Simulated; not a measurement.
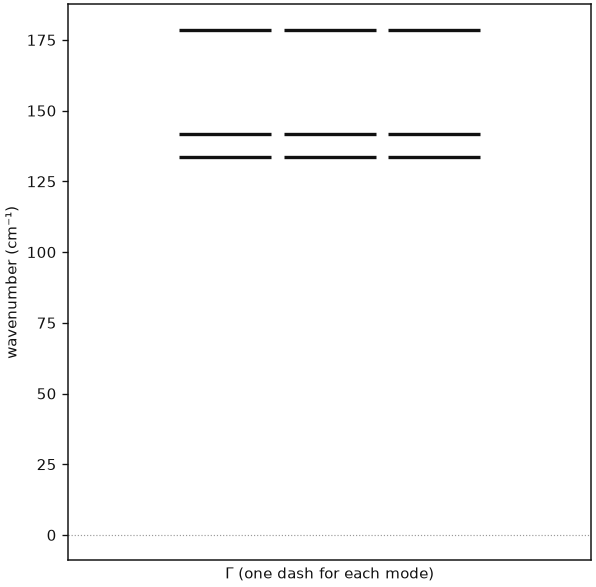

The figure shows the zone-centre optical phonon frequencies (the three acoustic modes are left out).

Calculation: harmonic phonon frequencies at the zone centre with atoms at rest in the given cell, without the long-range term of polar modes, the three translations left out, imaginary frequencies are negative; plane waves with PAW datasets, Γ-centred k mesh. Level: PBEsol, no spin polarisation.

**For which of these solids was it computed?**
A. PIr₂, Fm-3m (No. 225), 14.4 Å³/atom
B. HfIr₃, Pm-3m (No. 221), 15.1 Å³/atom
C. NbRh, P4/mmm (No. 123), 15.0 Å³/atom

B, HfIr₃: modes from 133.8 to 178.7 cm⁻¹. The others give: NbRh, modes from 163.6 to 229.8 cm⁻¹; PIr₂, modes from 175.4 to 312.4 cm⁻¹.

For HfIr₃, limits of the calculation: metal sensitive to the k mesh.

For NbRh, limits of the calculation: metal sensitive to the k mesh.

For PIr₂, limits of the calculation: metal sensitive to the k mesh.

Cost: 3 timed runs behind this (PBEsol phonon) needed 82 s to 14 min of wall time each, on one thread of Arm Neoverse V1. The hosts were shared with other jobs. The program was a development build.
